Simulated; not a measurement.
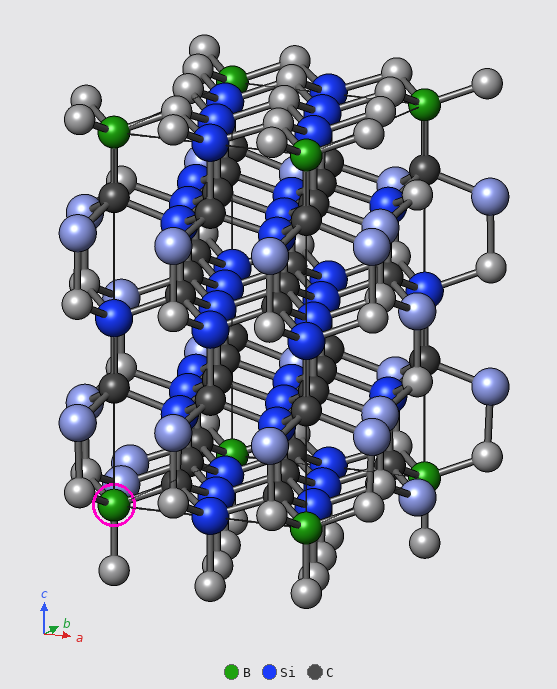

The image is a ball-and-stick drawing of a crystal, viewed slightly off an axis. Atoms at the boundary of the cell (the run's own, in a reduced setting) (the box) are drawn once for each face, edge or corner they touch. Bonds that leave the box are completed with the atoms at their other ends, in fainter colours.

The composition is Si₂₃BC₂₄.

Which atoms are bonded to Si?

Answer. Four C in a tetrahedral arrangement.

One atom is circled. What is it, and what surrounds it?

Answer. It is the only boron atom in the cell, bonded to four C in a tetrahedral arrangement.

How do the bonded atoms link up through the crystal?

Answer. The bonds build a three-dimensional framework.

The initial geometry was a structure as deposited in the Crystallography Open Database, repeated into a supercell with a point defect put in. The atoms were relaxed in a fixed cell with the program, DFT, PBE, plane-wave PAW, scalar-relativistic.

Time and hardware: the run behind this (48 atoms in its input) took 11 min on one thread of Arm Neoverse V1, with a peak memory of 1.4 GiB. The host was shared, so the time is rough. The program was a development build.
